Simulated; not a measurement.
## Geometry relaxation, with input and output: Ru (part 1 of 2)

Ru (P-1, 6 atoms in the cell), computed with DFT PBE, scalar-relativistic, plane waves, PAW, no spin polarisation.

The structure derives from an entry of the Crystallography Open Database. It belongs to a series of runs on one base structure; here: film's bulk on the substrate's plane, third vector and atoms relaxed.

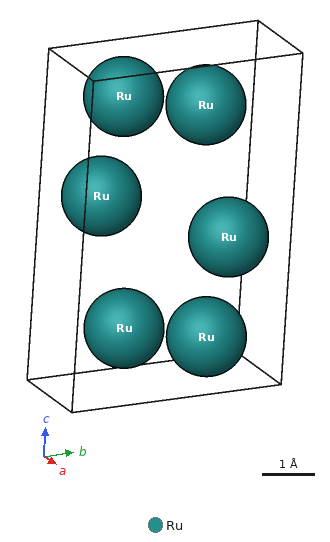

**Figure 1.** The input geometry (spheres-only view of the reduced cell, seen slightly off an axis). An atom can appear more than once, as a periodic image.

## Key numbers

```csv
quantity,value
outcome,converged
space group (tolerance 0.01 Å),P-1 (2)
electrons treated,96
free energy,−35271.9510 eV
Fermi energy,23.585 eV
gap on the k-point mesh,none (metallic)
pressure,5.86 GPa
final volume,81.30 Å³
largest force (length of the vector) at the end,under 0.001 eV/Å
final cell,"a = 5.098 Å, b = 8.060 Å, c = 2.751 Å, α = 59.30°, β = 123.10°, γ = 108.43°"
hardware,"8 threads of Arm Neoverse V1, 24 GiB of memory available, shared host"
wall time,57 s (CPU time 7.4 min)
peak memory,1.2 GiB
```

## Input file
```yaml
crystal:
  lattice:
    - [5.0976115225, 0.0, 0.0]
    - [-2.5488057613, 7.6464172838, 0.0]
    - [-1.5046738812, 0.979892084, 2.0974167754]
  atoms:
    - { symbol: Ru, position: [0.25, 0.4444444444, 0.5833333333] }
    - { symbol: Ru, position: [0.25, 0.1111111111, 0.5833333333] }
    - { symbol: Ru, position: [0.25, 0.7777777778, 0.5833333333] }
    - { symbol: Ru, position: [0.75, 0.5555555556, 0.4166666667] }
    - { symbol: Ru, position: [0.75, 0.2222222222, 0.4166666667] }
    - { symbol: Ru, position: [0.75, 0.8888888889, 0.4166666667] }
basis:
  ecutwfc: 420
kpoints:
  mp_grid: { grid: [7, 5, 16] }
hamiltonian:
  xc: pbe
scf:
  occupations: { method: gaussian, width: 0.1 }
output:
  forces: true
  stress: true
  eigenvalues: true
  write_density: true
  write_potential: true
  elf: true
  volumetric_format: npy
relax:
  adjacent_minimum: "off"
  f_tol: 0.01
  max_steps: 50
  cell: { fix: [a, b, gamma], stress_tol: 0.1 }
```

Run as:
```bash
dft run input.yaml --threads 8 --pin off --max-ram 20480MiB --backend cpu --events-out ev --progress --plain --runs-dir out
```

## Output
```
Engine: dft, aarch64-unknown-linux-gnu
Pseudopotentials: kind: paw
Pseudopotential: Ru, paw, valence charge 16, recommended cutoff 420 eV (normal), Ru.paw
Functional definition: PBE
  parameter kappa = 0.804
  parameter beta = 0.06672455060314922
  exchange = pbe_x(kappa = kappa, mu = beta*pi^2/3)
  correlation = pbe_c(beta = beta)
Crystal: 6 atoms, lattice volume = 81.754 Å³
Basis set: ecut = 420 eV, 1603 PW (Γ), exchange–correlation on 72×108×40 points (8 copies of the dense FFT grid, shifted against one another)
Bands: 58, of which v1, the nominal top of the filled ones, is band 48 counted from 1 (47 counted from 0)
Symmetry: 6 space group operations
Space group: P-1 (ITA 2), of the structure as read, at distance tolerance 4.3e-5 Å
k-points: 281 of 560
Non-local potential: Ru, projectors of the file, l = 0: 3, l = 1: 2, l = 2: 2, l = 3: 1
PAW form: soft (Blöchl's): semilocal exchange-correlation on the pseudo side does not see the compensation charge
PAW one-centre angular grid: Ru, 590 points (default); XC on 64 Gauss nodes
Initial density: superposition of atomic densities (neutral atoms: chi_scale 0, normalization atom), corrected by the library's trained network
Initial wavefunctions: pseudopotential atomic-orbital guess
Functional: x = pbe(κ = 0.804, μ = 0.2195149727645171), c = pbe(β = 0.06672455060314922)
SCF iter   1: F=—  HF=-35271.930032 eV  |F-HF|=—  |Δ(HF+E_count)|=         —  Δρ=7.20e-3  dr2=1.03e-2  ethr=1.77e-3  ⟨swp⟩=5.3  Hψ=51270  notcnv=0
preconditioner: auto → Kerker (q_TF=auto, 2.802 Å⁻¹)  [metal: Δε(μ)=0.001 eV  Ē_g=5.013 eV  σ=0.100 eV  W_gap=0.00  n_scr=32 (ndim 8)  ℏωp=28.5 eV  f_vac=0.000  D(μ)=4.23/eV (n_scr^D=44)]
SCF iter   2: F=—  HF=-35271.937467 eV  |F-HF|=—  |Δ(HF+E_count)|=   7.44e-3  Δρ=4.04e-3  dr2=3.25e-3  ethr=1.07e-5  ⟨swp⟩=2.0  Hψ=29319  notcnv=0
SCF iter   3: F=—  HF=-35271.940357 eV  |F-HF|=—  |Δ(HF+E_count)|=   2.89e-3  Δρ=4.28e-4  dr2=5.25e-5  ethr=3.39e-6  ⟨swp⟩=2.0  Hψ=22188  notcnv=0
SCF iter   4: F=—  HF=-35271.940367 eV  |F-HF|=—  |Δ(HF+E_count)|=   9.81e-6  Δρ=6.70e-5  dr2=1.76e-6  ethr=5.47e-8  ⟨swp⟩=2.0  Hψ=28865  notcnv=0
SCF iter   5: F=—  HF=-35271.940367 eV  |F-HF|=—  |Δ(HF+E_count)|=   1.96e-7  Δρ=1.88e-5  dr2=1.99e-7  ethr=1.83e-9  ⟨swp⟩=2.2  Hψ=29272  notcnv=0
SCF iter   6: F=-35271.940367 eV  HF=-35271.940367 eV  |F-HF|=3.41e-9  |Δ(HF+E_count)|=   1.26e-8  Δρ=4.07e-6  dr2=9.57e-9  ethr=1.04e-10  ⟨swp⟩=10.1  Hψ=97133  notcnv=0
SCF 1 converged in 6 iterations: F = -35271.940367 eV  dr2 = 9.57e-9
  greatest PAW one-centre occupation: 0.998 electrons in one spin orbital (limit 2), on the Ru atom at site 5 (counted from 0), in its partial waves of l = 0
relax step   1: F+E_penalty+E_count = -35271.94036674 eV  Δ(F+E_penalty+E_count) = +0.000e0 eV  max|allowed force component| = 1.551e-1 eV/Å  Δτ_max = 0.0000 Å  P = +4.188 GPa  Ω = 81.754 Å³  fix = [a, b, gamma]  reactions: a +4.853, b +11.040 GPa; gamma -13.769 GPa/rad  (6 SCF iters, dr2 threshold 1.00e-7 eV, accepted)
Crystal: 6 atoms, lattice volume = 80.840 Å³
Basis set: ecut = 420 eV, 1583 PW (Γ), exchange–correlation on 72×108×40 points (8 copies of the dense FFT grid, shifted against one another)
Initial density: handed on by an earlier stage of this run
Initial wavefunctions: those handed on with the density
iter 1 solved again at ethr=6.13e-6 eV; its pass at ethr=3.10e-3 eV (dr2=5.88e-3 eV) is discarded
SCF iter   1: F=—  HF=-35271.945361 eV  |F-HF|=—  |Δ(HF+E_count)|=         —  Δρ=3.31e-3  dr2=5.65e-3  ethr=6.13e-6  ⟨swp⟩=2.0  Hψ=68468  notcnv=0
preconditioner: auto → Kerker (q_TF=auto, 2.808 Å⁻¹)  [metal: Δε(μ)=0.001 eV  Ē_g=5.090 eV  σ=0.100 eV  W_gap=0.01  n_scr=32 (ndim 8)  ℏωp=28.6 eV  f_vac=0.000  D(μ)=4.08/eV (n_scr^D=36)]
SCF iter   2: F=—  HF=-35271.944280 eV  |F-HF|=—  |Δ(HF+E_count)|=   1.08e-3  Δρ=1.96e-3  dr2=1.96e-3  ethr=5.89e-6  ⟨swp⟩=1.0  Hψ=16298  notcnv=0
SCF iter   3: F=—  HF=-35271.943802 eV  |F-HF|=—  |Δ(HF+E_count)|=   4.78e-4  Δρ=3.27e-4  dr2=2.94e-5  ethr=2.04e-6  ⟨swp⟩=2.0  Hψ=23220  notcnv=0
SCF iter   4: F=—  HF=-35271.943802 eV  |F-HF|=—  |Δ(HF+E_count)|=   3.10e-7  Δρ=5.16e-5  dr2=9.85e-7  ethr=3.06e-8  ⟨swp⟩=2.6  Hψ=28664  notcnv=0
iter 5 did not close the SCF: its close was put off for the readings that it lacked (scf_convergence_deferred on its scf_iter line)
SCF iter   5: F=-35271.943802 eV  HF=-35271.943802 eV  |F-HF|=1.82e-10  |Δ(HF+E_count)|=   1.98e-7  Δρ=1.25e-5  dr2=6.01e-8  ethr=1.03e-9  ⟨swp⟩=2.1  Hψ=27632  notcnv=0
SCF iter   6: F=-35271.943802 eV  HF=-35271.943802 eV  |F-HF|=1.34e-9  |Δ(HF+E_count)|=   6.50e-9  Δρ=2.92e-6  dr2=3.79e-9  ethr=6.26e-11  ⟨swp⟩=5.4  Hψ=99115  notcnv=0
SCF 2 converged in 6 iterations: F = -35271.943802 eV  dr2 = 3.79e-9
relax step   2: F+E_penalty+E_count = -35271.94380216 eV  Δ(F+E_penalty+E_count) = -3.435e-3 eV  max|allowed force component| = 1.081e-1 eV/Å  Δτ_max = 0.0177 Å  P = +7.722 GPa  Ω = 80.840 Å³  energy of the carried Pulay correction = +4.231e-4 eV  fix = [a, b, gamma]  reactions: a +7.057, b +12.566 GPa; gamma -14.158 GPa/rad  (6 SCF iters, dr2 threshold 6.00e-7 eV, accepted)
Crystal: 6 atoms, lattice volume = 81.321 Å³
Basis set: ecut = 420 eV, 1595 PW (Γ), exchange–correlation on 72×108×40 points (8 copies of the dense FFT grid, shifted against one another)
iter 1 solved again at ethr=1.01e-6 eV; its pass at ethr=3.10e-3 eV (dr2=9.68e-4 eV) is discarded
SCF iter   1: F=—  HF=-35271.951396 eV  |F-HF|=—  |Δ(HF+E_count)|=         —  Δρ=1.36e-3  dr2=9.59e-4  ethr=1.01e-6  ⟨swp⟩=2.0  Hψ=76223  notcnv=0
preconditioner: auto → Kerker (q_TF=auto, 2.805 Å⁻¹)  [metal: Δε(μ)=0.005 eV  Ē_g=5.046 eV  σ=0.100 eV  W_gap=0.03  n_scr=32 (ndim 8)  ℏωp=28.5 eV  f_vac=0.000  D(μ)=4.13/eV (n_scr^D=40)]
SCF iter   2: F=—  HF=-35271.951224 eV  |F-HF|=—  |Δ(HF+E_count)|=   1.72e-4  Δρ=8.07e-4  dr2=3.30e-4  ethr=9.99e-7  ⟨swp⟩=1.0  Hψ=16298  notcnv=0
SCF iter   3: F=—  HF=-35271.951148 eV  |F-HF|=—  |Δ(HF+E_count)|=   7.62e-5  Δρ=1.31e-4  dr2=5.20e-6  ethr=3.44e-7  ⟨swp⟩=2.0  Hψ=23044  notcnv=0
iter 4 did not close the SCF: its close was put off for the readings that it lacked (scf_convergence_deferred on its scf_iter line)
SCF iter   4: F=-35271.951148 eV  HF=-35271.951148 eV  |F-HF|=3.59e-8  |Δ(HF+E_count)|=   4.24e-8  Δρ=1.82e-5  dr2=1.17e-7  ethr=5.41e-9  ⟨swp⟩=2.2  Hψ=29177  notcnv=0
iter 5 did not close the SCF: its close was put off for the readings that it lacked (scf_convergence_deferred on its scf_iter line)
SCF iter   5: F=-35271.951148 eV  HF=-35271.951148 eV  |F-HF|=4.73e-10  |Δ(HF+E_count)|=   4.58e-8  Δρ=6.00e-6  dr2=1.43e-8  ethr=1.21e-10  ⟨swp⟩=2.0  Hψ=27575  notcnv=0
SCF iter   6: F=-35271.951148 eV  HF=-35271.951148 eV  |F-HF|=2.04e-10  |Δ(HF+E_count)|=   1.13e-9  Δρ=1.36e-6  dr2=8.04e-10  ethr=1.49e-11  ⟨swp⟩=5.1  Hψ=92293  notcnv=0
SCF 3 converged in 6 iterations: F = -35271.951148 eV  dr2 = 8.04e-10
relax step   3: F+E_penalty+E_count = -35271.95114788 eV  Δ(F+E_penalty+E_count) = -7.346e-3 eV  max|allowed force component| = 1.137e-3 eV/Å  Δτ_max = 0.0069 Å  P = +5.791 GPa  Ω = 81.321 Å³  energy of the carried Pulay correction = +1.999e-4 eV  fix = [a, b, gamma]  reactions: a +5.862, b +11.635 GPa; gamma -13.838 GPa/rad  (6 SCF iters, dr2 threshold 6.00e-7 eV, accepted)
Crystal: 6 atoms, lattice volume = 81.303 Å³
iter 1 solved again at ethr=7.28e-10 eV; its pass at ethr=3.10e-3 eV (dr2=6.99e-7 eV) is discarded
SCF iter   1: F=—  HF=-35271.951164 eV  |F-HF|=—  |Δ(HF+E_count)|=         —  Δρ=2.62e-5  dr2=3.45e-7  ethr=7.28e-10  ⟨swp⟩=3.0  Hψ=69061  notcnv=0
preconditioner: auto → Kerker (q_TF=auto, 2.805 Å⁻¹)  [metal: Δε(μ)=0.005 eV  Ē_g=5.049 eV  σ=0.100 eV  W_gap=0.03  n_scr=32 (ndim 8)  ℏωp=28.5 eV  f_vac=0.000  D(μ)=4.13/eV (n_scr^D=40)]
SCF iter   2: F=—  HF=-35271.951164 eV  |F-HF|=—  |Δ(HF+E_count)|=   6.85e-8  Δρ=1.55e-5  dr2=1.17e-7  ethr=3.59e-10  ⟨swp⟩=1.0  Hψ=16301  notcnv=0
iter 3 did not close the SCF: its close was put off for the readings that it lacked (scf_convergence_deferred on its scf_iter line)
SCF iter   3: F=-35271.951164 eV  HF=-35271.951164 eV  |F-HF|=4.37e-10  |Δ(HF+E_count)|=   8.74e-9  Δρ=2.19e-6  dr2=2.40e-9  ethr=1.22e-10  ⟨swp⟩=2.0  Hψ=22659  notcnv=0
iter 4 did not close the SCF: its close was put off for the readings that it lacked (scf_convergence_deferred on its scf_iter line)
SCF iter   4: F=-35271.951164 eV  HF=-35271.951164 eV  |F-HF|=1.46e-11  |Δ(HF+E_count)|=  1.16e-10  Δρ=3.56e-7  dr2=6.36e-11  ethr=2.50e-12  ⟨swp⟩=2.7  Hψ=28681  notcnv=0
iter 5 did not close the SCF: its close was put off for the readings that it lacked (scf_convergence_deferred on its scf_iter line)
SCF iter   5: F=-35271.951164 eV  HF=-35271.951164 eV  |F-HF|=0.00e0  |Δ(HF+E_count)|=    0.00e0  Δρ=8.69e-8  dr2=4.73e-12  ethr=1.00e-12  ⟨swp⟩=1.0  Hψ=16298  notcnv=0
iter 6 did not close the SCF: its close was put off for the readings that it lacked (scf_convergence_deferred on its scf_iter line)
SCF iter   6: F=-35271.951164 eV  HF=-35271.951164 eV  |F-HF|=0.00e0  |Δ(HF+E_count)|=    0.00e0  Δρ=1.96e-8  dr2=2.33e-13  ethr=1.00e-12  ⟨swp⟩=1.0  Hψ=16298  notcnv=0
SCF iter   7: F=-35271.951164 eV  HF=-35271.951164 eV  |F-HF|=7.28e-12  |Δ(HF+E_count)|=  7.28e-12  Δρ=8.56e-9  dr2=4.37e-14  ethr=1.00e-12  ⟨swp⟩=3.1  Hψ=59054  notcnv=0
SCF 4 converged in 7 iterations: F = -35271.951164 eV  dr2 = 4.37e-14
relax step   4: F+E_penalty+E_count = -35271.95116401 eV  Δ(F+E_penalty+E_count) = -1.613e-5 eV  max|allowed force component| = 2.756e-4 eV/Å  Δτ_max = 0.0000 Å  P = +5.861 GPa  Ω = 81.303 Å³  energy of the carried Pulay correction = +2.081e-4 eV  fix = [a, b, gamma]  reactions: a +5.905, b +11.677 GPa; gamma -13.858 GPa/rad  (7 SCF iters, accepted)
Initial wavefunctions: pseudopotential atomic-orbital guess (no wavefunctions were taken with the density)
iter 1 solved again at ethr=4.03e-8 eV; its pass at ethr=3.10e-3 eV (dr2=3.87e-5 eV) is discarded
SCF iter   1: F=—  HF=-35271.950956 eV  |F-HF|=—  |Δ(HF+E_count)|=         —  Δρ=2.14e-5  dr2=6.08e-8  ethr=4.03e-8  ⟨swp⟩=3.2  Hψ=97341  notcnv=0
SCF iter   2: F=—  HF=-35271.950957 eV  |F-HF|=—  |Δ(HF+E_count)|=   6.55e-7  Δρ=1.07e-5  dr2=1.40e-8  ethr=6.34e-11  ⟨swp⟩=2.4  Hψ=29452  notcnv=0
SCF iter   3: F=—  HF=-35271.950957 eV  |F-HF|=—  |Δ(HF+E_count)|=   5.65e-9  Δρ=1.09e-6  dr2=3.12e-10  ethr=1.46e-11  ⟨swp⟩=2.0  Hψ=29657  notcnv=0
iter 4 did not close the SCF: its close was put off for the readings that it lacked (scf_convergence_deferred on its scf_iter line)
SCF iter   4: F=-35271.950957 eV  HF=-35271.950957 eV  |F-HF|=0.00e0  |Δ(HF+E_count)|=  6.55e-11  Δρ=1.81e-7  dr2=2.10e-11  ethr=1.00e-12  ⟨swp⟩=2.0  Hψ=21735  notcnv=0
iter 5 did not close the SCF: its close was put off for the readings that it lacked (scf_convergence_deferred on its scf_iter line)
SCF iter   5: F=-35271.950957 eV  HF=-35271.950957 eV  |F-HF|=7.28e-12  |Δ(HF+E_count)|=  7.28e-12  Δρ=4.81e-8  dr2=1.34e-12  ethr=1.00e-12  ⟨swp⟩=1.0  Hψ=16298  notcnv=0
iter 6 did not close the SCF: its close was put off for the readings that it lacked (scf_convergence_deferred on its scf_iter line)
SCF iter   6: F=-35271.950957 eV  HF=-35271.950957 eV  |F-HF|=0.00e0  |Δ(HF+E_count)|=  1.46e-11  Δρ=9.74e-9  dr2=3.15e-14  ethr=1.00e-12  ⟨swp⟩=1.0  Hψ=16298  notcnv=0
iter 7 did not close the SCF: its close was put off for the readings that it lacked (scf_convergence_deferred on its scf_iter line)
SCF iter   7: F=-35271.950957 eV  HF=-35271.950957 eV  |F-HF|=0.00e0  |Δ(HF+E_count)|=  7.28e-12  Δρ=3.00e-9  dr2=2.10e-15  ethr=1.00e-12  ⟨swp⟩=1.0  Hψ=16298  notcnv=0
SCF iter   8: F=-35271.950957 eV  HF=-35271.950957 eV  |F-HF|=7.28e-12  |Δ(HF+E_count)|=    0.00e0  Δρ=5.25e-10  dr2=1.23e-16  ethr=1.00e-12  ⟨swp⟩=2.0  Hψ=46524  notcnv=0
SCF 5 converged in 8 iterations: F = -35271.950957 eV  dr2 = 1.23e-16
relax step   5: F+E_penalty+E_count = -35271.95095688 eV  Δ(F+E_penalty+E_count) = +2.071e-4 eV  max|allowed force component| = 2.628e-4 eV/Å  Δτ_max = 0.0000 Å  P = +5.865 GPa  Ω = 81.303 Å³  fix = [a, b, gamma]  reactions: a +5.911, b +11.679 GPa; gamma -13.862 GPa/rad  stress off target by 7.58e-3 GPa on what of the cell is left free  SCF on the basis re-selected at this cell (its energy is not comparable with the rows above)  (8 SCF iters)
```

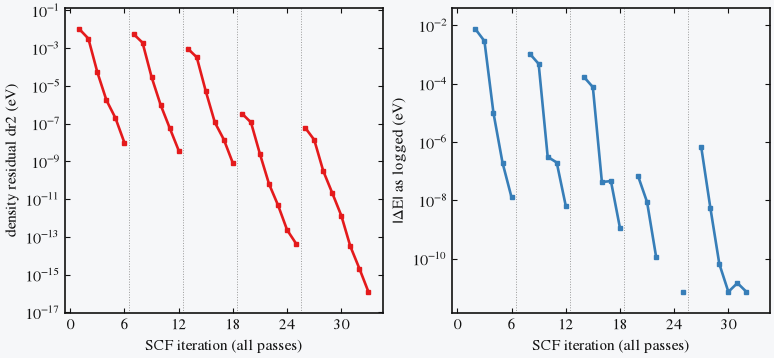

**Figure 2.** Convergence of the self-consistent field: density residual dr2 and size of the energy change against the SCF iteration. The dotted lines part the SCF passes of the relaxation: geometry steps, rejected trials and re-solves on a re-selected basis. The 5 passes take 6 to 8 iterations each, 33 in all.

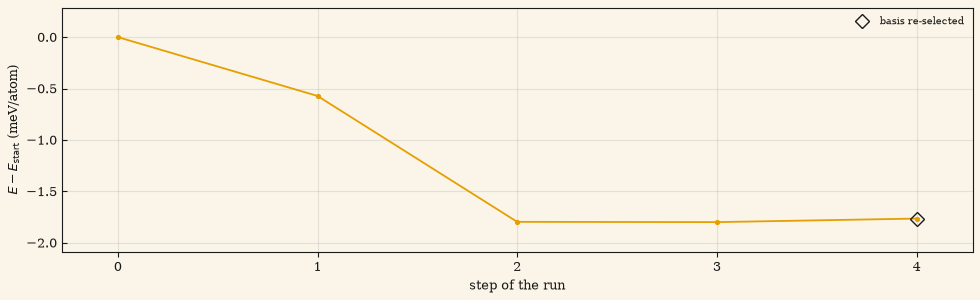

**Figure 3.** Progress of the relaxation, step by step (the first geometry is step 0 here and step 1 in the log).
